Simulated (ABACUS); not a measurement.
**Energy of TbS along an even scaling of the cell**

System: TbS (Fm-3m, 2 atoms in the cell).
Method: Kohn-Sham DFT of a periodic cell, PBE, PseudoDojo NC SR 0.4.1 PBE standard, lanthanides 3+ (f in core), spin-polarised (ABACUS 3.10.1).

The 7 runs differ only in the geometry, by an even scaling of the cell at fixed fractional positions. The structure derives from an entry of the Crystallography Open Database.

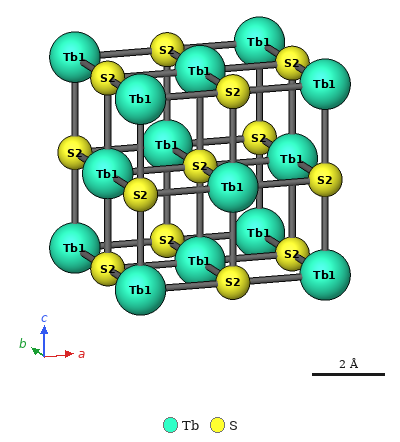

Figure 1. The structure of run 4 (ball-and-stick view of the cell 4 times as large as that of the calculation, set on its symmetry axes, seen slightly off an axis; atoms are numbered from 1 in the order of the input).

### Input file of run 4
```
INPUT_PARAMETERS
suffix              TbS
calculation         scf
basis_type          lcao
pseudo_dir          ./
orbital_dir         ./
symmetry            1
dft_functional      pbe
ecutwfc             100
pseudo_rcut         10
nspin               2
nbands              13
ks_solver           genelpa
smearing_method     fd
smearing_sigma      0.00367493
scf_thr             1e-07
scf_nmax            100
mixing_type         broyden
mixing_beta         0.4
cal_force           1
cal_stress          1
out_mul             1
out_chg             1
out_pot             2
out_elf             1
```

### File STRU of run 4
```
ATOMIC_SPECIES
Tb 158.9254 Tb.upf
S 32.0600 S.upf

NUMERICAL_ORBITAL
Tb_confined-atom_8au_3s2p2d1f.orb
S_confined-atom_7au_2s2p1d.orb

LATTICE_CONSTANT
1.8897261246

LATTICE_VECTORS
0.0000000000 2.7580000000 2.7580000000
2.7580000000 0.0000000000 2.7580000000
2.7580000000 2.7580000000 0.0000000000

ATOMIC_POSITIONS
Direct

Tb
0.0
1
0.0000000000 0.0000000000 0.0000000000 1 1 1 mag 0

S
0.0
1
0.5000000000 0.5000000000 0.5000000000 1 1 1 mag 0
```

### File KPT of run 4
```
K_POINTS
0
Gamma
8 8 8 0 0 0
```

Command:
```bash
OMP_NUM_THREADS=1 mpirun -np 4 abacus > log
```

Run 3 differs from it as follows:
```diff
-out_chg             1
-out_pot             2
-out_elf             1
-0.0000000000 2.7580000000 2.7580000000
-2.7580000000 0.0000000000 2.7580000000
-2.7580000000 2.7580000000 0.0000000000
+0.0000000000 2.7394893752 2.7394893752
+2.7394893752 0.0000000000 2.7394893752
+2.7394893752 2.7394893752 0.0000000000
```

### Results, with one run withheld

| run | volume per atom (Å³) | free energy per atom, from the lowest run given (meV) | pressure (GPa) |
| --- | --- | --- | --- |
| 1 | 19.720 | 43.48 | 9.18 |
| 2 | 20.140 | 23.08 | 6.44 |
| 3 | 20.559 | ? | ? |
| 4 | 20.979 | 2.00 | 1.78 |
| 5 | 21.398 | 0.00 | −0.21 |
| 6 | 21.818 | 2.94 | −2.00 |
| 7 | 22.238 | 10.31 | −3.61 |

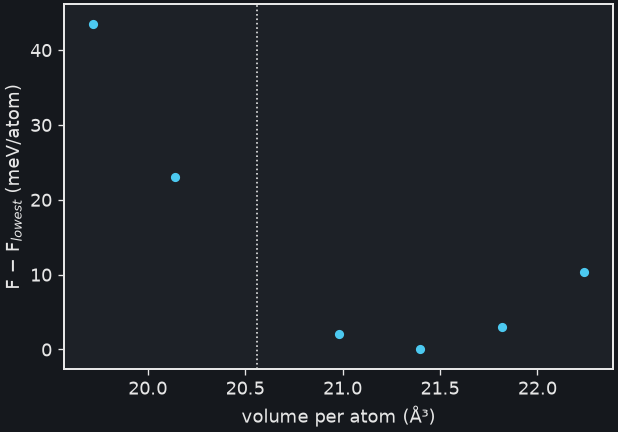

Figure 2. Free energy per atom of the runs given; the dotted line marks run 3.

Estimate the energy of run 3 from the others.

A cubic polynomial in V^(−2/3) (the Birch–Murnaghan form), fitted to the 6 runs given, misses them by at most 0.01 meV per atom. With x = V^(−2/3) − 0.13130 Å⁻², it reads F = 1.5903 + 2365.3 x + 8.6605e+05 x² + 1.291e+06 x³ (meV per atom). At run 3 it gives 9.50 meV per atom, and the run itself gives 9.49. The slope of the fit gives a pressure −dF/dV of 3.99 GPa there, and the run prints 3.99 GPa. The fit has its minimum at 21.352 Å³ per atom, where V d²F/dV² gives 96.9 GPa: the bulk modulus at this level, since symmetry fixes the shape and the positions.

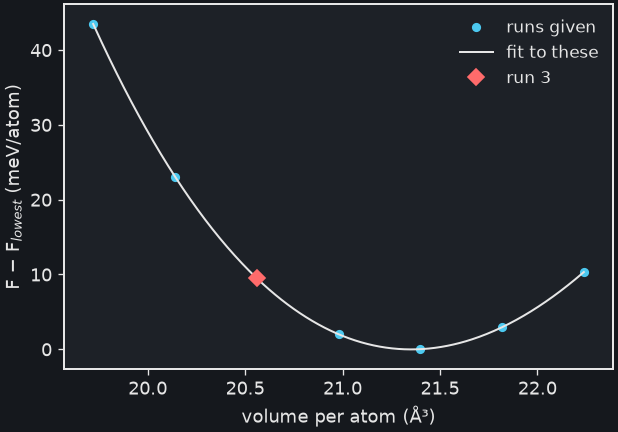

Figure 3. The fit and the withheld run.

### Some lines of the output (run 3)
```
[...]
 E_Fermi        0.9597162231         13.0576090974
 E_Fermi        0.9597431087         13.0579748952
 E_Fermi        0.9597658009         13.0582836375
 E_Fermi        0.9597668216         13.0582975255
 E_Fermi        0.9597664409         13.0582923453
 E_Fermi        0.9597664521         13.0582924975
 E_Fermi        0.9597664600         13.0582926057
 E_Fermi        0.9597664971         13.0582931097
 E_KS(sigma->0) -107.6557351917      -1464.7314209869
 E_Fermi        0.9597665123         13.0582933166
 final etot is -1464.7358814 eV
 EFERMI = 13.058293317 eV
 TOTAL-PRESSURE: 39.853344 KBAR
 !FINAL_ETOT_IS -1464.7358814278247792 eV
```

Notes: Points of doubt noted for this run: f electrons in core; home made orbitals.

Wall-clock times with 2 atoms in the input: PBE equation of state (6 runs), 11 to 14 s each; PBE single point, 14 s. They ran on 4 MPI ranks of AMD EPYC 9B14 (Zen 4). This isn't a like-for-like benchmark. The hosts were shared with other jobs.
